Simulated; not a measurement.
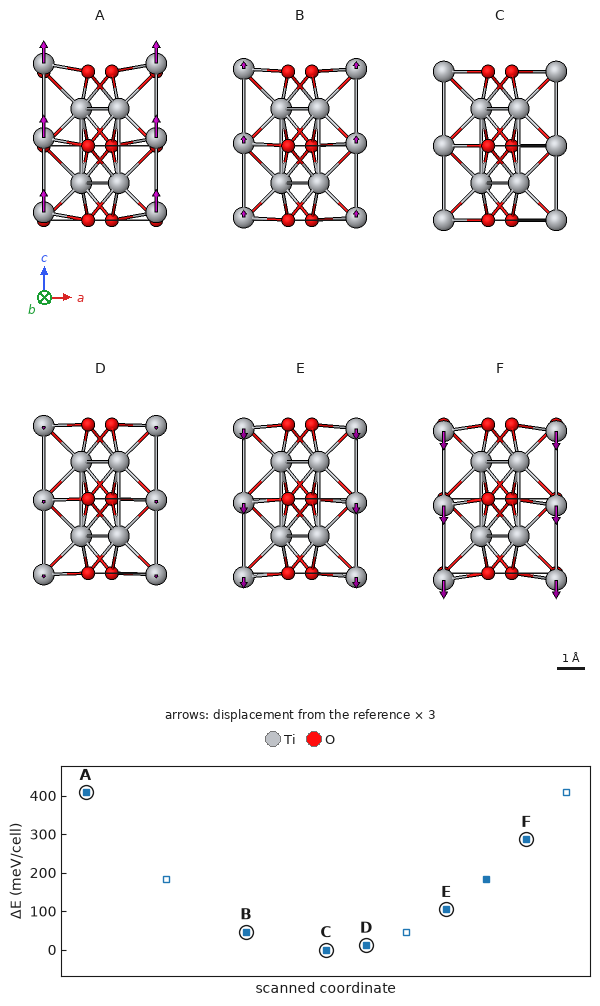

Frames of a one-coordinate scan of solid TiO (P-62m). Hollow markers are points alike by symmetry, not computed again. The picture is a ball-and-stick view of the cell of the calculation, repeated 1 × 2 × 2 with one cell outlined, seen along the b axis. Purple arrows: displacements from the reference.

Level of theory: DFT PBEsol, scalar-relativistic, plane waves, PAW. Set-up: plane-wave cutoff 420 eV; k-point mesh 12 × 12 × 16; occupations gaussian; smearing width 0.15 eV; no spin polarisation. Energies (free energies at the smearing named) are counted from the relaxed crystal.

### Which coordinate changes from frame to frame?

A Ti atom (one in each cell of 6 atoms) is moved towards the nearest copy of atom 3 (Ti) at 2.836 Å, all else fixed. In the frames the displacement is −0.30 Å (A), −0.10 Å (B), 0.00 Å (C), 0.05 Å (D), 0.15 Å (E), 0.25 Å (F). The lowest computed point lies at the displacement 0.00 Å (0 meV/cell). The end points stand at 408 meV/cell (−0.30 Å) and 408 meV/cell (0.30 Å). A fit over the points gives a curvature at zero of about 9.3 eV/Å². The well is symmetric. At the highest point the shortest interatomic distance is 1.98 Å, against 1.96 Å in the reference. The distortion takes the space group from P-62m to P31m.

Cost: 7 of the runs behind this (PBEsol single point; inputs of 6 atoms) took 31 to 65 s of wall time each (median 47 s), on one thread of Arm Neoverse V1. Launch command: `dft run input.yaml --threads 1 --pin off --max-ram 2560MiB --backend cpu --events-out ev --progress --plain --runs-dir out`. The hosts were shared with other jobs. The program was a development build.
